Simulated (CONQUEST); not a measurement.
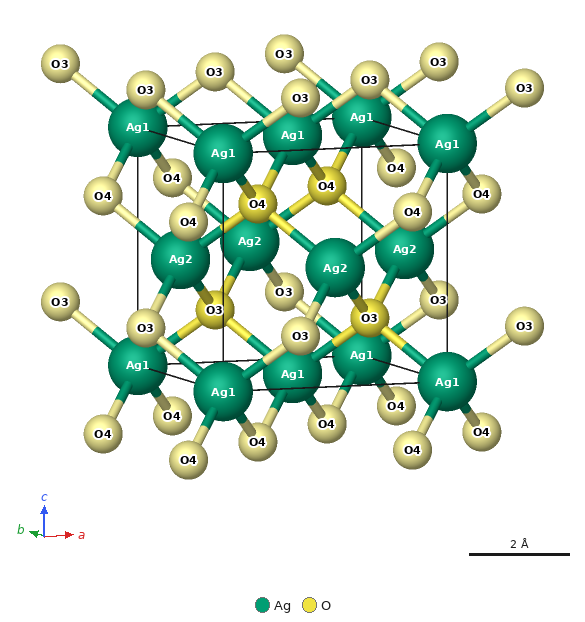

The structure (ball-and-stick view of the cell 2 times as large as that of the calculation, set on its symmetry axes, seen slightly off an axis; neighbours outside the cell are drawn fainter; atoms are numbered from 1 in the order of the input). Near neighbours in the crystal (not all of them lie inside the picture): Ag has 4 O at 2.09 Å; O has 4 Ag at 2.09 Å.

# AgO: density-of-states run

AgO (4 atoms in the cell), computed with Kohn-Sham DFT of a periodic cell, PBE, PseudoDojo NC PBE, no spin polarisation (CONQUEST 1.3).

The structure derives from an entry of the Crystallography Open Database.

### Output
```
Simulation cell dimensions:     3.4054 A  x     3.4054 A  x     4.8160 A

      Atomic coordinates (A )
         Atom         X         Y         Z  Species
            1    0.0000    0.0000    0.0000        1
            2    3.2177    3.2177    4.5505        1
            3    0.0000    3.2177    2.2752        2
            4    3.2177    0.0000    6.8257        2

         Monkhorst-Pack mesh:   5 x   5 x   4 gamma-centred
        This calculation includes non-local pseudopotentials,
         with a maximum core radius of      7.33347369

    Job title: AgO
    Job to be run: static calculation

    Ground state search:
      Support functions represented with PAO basis
      1:1 PAO to SF mapping
      Non-spin-polarised electrons
      Solving for the K matrix using diagonalisation
      Using Fermi-Dirac smearing

    Integration grid size:     32 x   32 x   48

    Integration grid spacing:  0.106 A  x 0.106 A  x 0.100 A

    Number of species:  2
    --------------------------------------------------------
    |   #  mass (au)  Charge (e)  SF Rad (A )  NSF  Label  |
    --------------------------------------------------------
    |   1    107.870      19.000        4.044   19  Ag     |
    |   2     16.000       6.000        2.767   13  O      |
    --------------------------------------------------------
          SCF tolerance:                 0.00000100
          SCF iterations:               100

    The functional used will be GGA PBE96

           radial cut-off to be used is taken to be max PAO cut-off radius for this species:    7.333474

           greatest ang. mom. for making density from PAOs:  2

           radial cut-off to be used is taken to be max PAO cut-off radius for this species:    4.914330

           greatest ang. mom. for making density from PAOs:  2
    Minimum blocs/proc is      768. Maximum blocs/proc is      768
    set_atom_dens: In set_atomic_density, electrons :      50.000000000000
 matrix_size & matrix_size_padH =           64          64

    Screened ion int: energy:    -283.700319831478 Ha

    new_SC_potl: Starting.  Tolerance:  0.10000E-05

    PulayMixSC: Starting Pulay mixing, A_up =  0.500 A_dn =  0.500
    PulayMixSC: Spin non-polarised calculation.
          Harris-Foulkes Energy            :      -342.998738016377615 Ha
          GroundState Energy (E-(1/2)TS)   :      -342.999079954753313 Ha
          Free Energy (E-TS)               :      -342.999421893129011 Ha
          DFT Total Energy                 :      -342.513097593158648 Ha
          Total number of electrons        :        50.000000000001364
    PulayMixSC: Pulay iteration     1 residual:              0.60908E-02
          Harris-Foulkes Energy            :      -342.991088167748899 Ha
          GroundState Energy (E-(1/2)TS)   :      -342.991314718942078 Ha
          Free Energy (E-TS)               :      -342.991541270135258 Ha
          DFT Total Energy                 :      -342.527424751155365 Ha
          Total number of electrons        :        50.000005311168557
    PulayMixSC: Pulay iteration     2 residual:              0.67861E-02
          Harris-Foulkes Energy            :      -342.872168190200625 Ha
          GroundState Energy (E-(1/2)TS)   :      -342.872480014044811 Ha
          Free Energy (E-TS)               :      -342.872791837888940 Ha
          DFT Total Energy                 :      -342.869478476048812 Ha
          Total number of electrons        :        50.000006208272715
    PulayMixSC: Pulay iteration     3 residual:              0.88209E-03
          Harris-Foulkes Energy            :      -342.871236082346741 Ha
          GroundState Energy (E-(1/2)TS)   :      -342.871568575068238 Ha
          Free Energy (E-TS)               :      -342.871901067789736 Ha
          DFT Total Energy                 :      -342.870989733155113 Ha
          Total number of electrons        :        50.000006540031336
    PulayMixSC: Pulay iteration     4 residual:              0.30530E-03
          Harris-Foulkes Energy            :      -342.871133301852581 Ha
          GroundState Energy (E-(1/2)TS)   :      -342.871473252667215 Ha
          Free Energy (E-TS)               :      -342.871813203481793 Ha
          DFT Total Energy                 :      -342.871125005335898 Ha
          Total number of electrons        :        50.000005993446941
    PulayMixSC: Pulay iteration     5 residual:              0.41123E-04
          Harris-Foulkes Energy            :      -342.871130016280006 Ha
          GroundState Energy (E-(1/2)TS)   :      -342.871469329575859 Ha
          Free Energy (E-TS)               :      -342.871808642871656 Ha
          DFT Total Energy                 :      -342.871129881899833 Ha
          Total number of electrons        :        50.000006340259382
    PulayMixSC: Pulay iteration     6 residual:              0.81986E-05
          Harris-Foulkes Energy            :      -342.871130324312333 Ha
          GroundState Energy (E-(1/2)TS)   :      -342.871469376212360 Ha
          Free Energy (E-TS)               :      -342.871808428112388 Ha
          DFT Total Energy                 :      -342.871130318881569 Ha
          Total number of electrons        :        50.000006403346774
    PulayMixSC: Pulay iteration     7 residual:              0.15507E-05
          Harris-Foulkes Energy            :      -342.871130277807140 Ha
          GroundState Energy (E-(1/2)TS)   :      -342.871469357511785 Ha
          Free Energy (E-TS)               :      -342.871808437216430 Ha
          DFT Total Energy                 :      -342.871130274472193 Ha
          Total number of electrons        :        50.000005908185940
    PulayMixSC: Pulay iteration     8 residual:              0.79671E-06
    PulayMixSC: Reached SCF tolerance of  0.79671E-06 after      8 iterations
      | Number of electrons      =        50.000006
      |* band energy as 2Tr[K.H] =       -53.963058567200719 Ha
      |  screened ion-ion energy =      -283.700319831477657 Ha
      |  Ha correction           =         1.398518094013007 Ha
      |  XC correction           =        -6.606286373067268 Ha
      | GS Energy as E-(1/2)TS   =      -342.871469357511785 Ha
      | Free Energy as E-TS      =      -342.871808437216430 Ha
      |* Harris-Foulkes energy   =      -342.871130277807140 Ha
      |* DFT total energy        =      -342.871130274472193 Ha
      |  estimated accuracy      =        -0.000000003334947 Ha
    get_E_and_F: Change in energy during last step of electronic optimisation:  0.46505E-07

    BIBLIOGRAPHY: Please consider citing the following references in the conquest.bib file

    CONQUEST:         Bowler2002pt, Miyazaki2004, Nakata2020
    Basis:            Bowler2019
    DM:               Bowler:2006xr
    Pseudopotentials: Hamann2013, Bowler2019
    XC functional:    Perdew1996
```

### File coords.dat
```
    3.4054262580     0.0000000000     0.0000000000
    0.0000000000     3.4054262580     0.0000000000
    0.0000000000     0.0000000000     4.8160000000
4
  0.0000000000   0.0000000000   0.0000000000 1 T T T
  1.7027131290   1.7027131290   2.4080000000 1 T T T
  0.0000000000   1.7027131290   1.2040000000 2 T T T
  1.7027131290   0.0000000000   3.6120000000 2 T T T
```

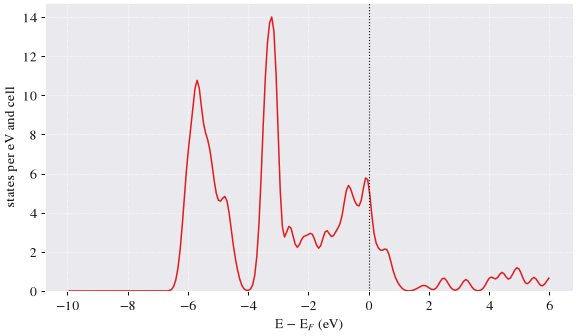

Density of states from the levels on the mesh of the run, whose fine structure reflects that mesh, with energies from the Fermi level of the run. At the top of the window the curve may fall because the computed bands end.

This output came from the following input.

### Input
```
IO.Title AgO
IO.Coordinates coords.dat
IO.FractionalAtomicCoords F
IO.Iprint 2
IO.Iprint_init 1
General.NumberOfSpecies 2
General.PseudopotentialType hamann
General.DistanceUnits A
AtomMove.TypeOfRun static
AtomMove.FullStress T
Grid.GridCutoff 100
DM.SolutionMethod diagon
Diag.MPMesh T
Diag.GammaCentred T
Diag.MPMeshX 5
Diag.MPMeshY 5
Diag.MPMeshZ 4
Diag.kT 0.00099223
minE.SCTolerance 1e-6
SC.MaxIters 100
IO.AtomChargeOutput T
IO.writeDOS T
IO.write_proj_DOS T
%block ChemicalSpeciesLabel
1 107.870 Ag
2 16.000 O
%endblock
```

Command:
```bash
Conquest, then PostProcessCQ with the Process lines added to Conquest_input
```

### Results in brief

```csv
quantity,value
outcome,converged
space group (tolerance 0.01 Å),F-43m (216)
electrons treated,50
free energy,−9330.0172 eV
Fermi energy of the self-consistent step,−5.419 eV
gap on the k-point mesh,none (metallic)
hardware,"1 thread of Intel Xeon (Granite Rapids), 96 GiB of memory available, shared host"
wall time,27 s
peak memory,0.41 GiB
```

### Remarks

Points of doubt noted for this run: output prints bohr positions as angstrom.
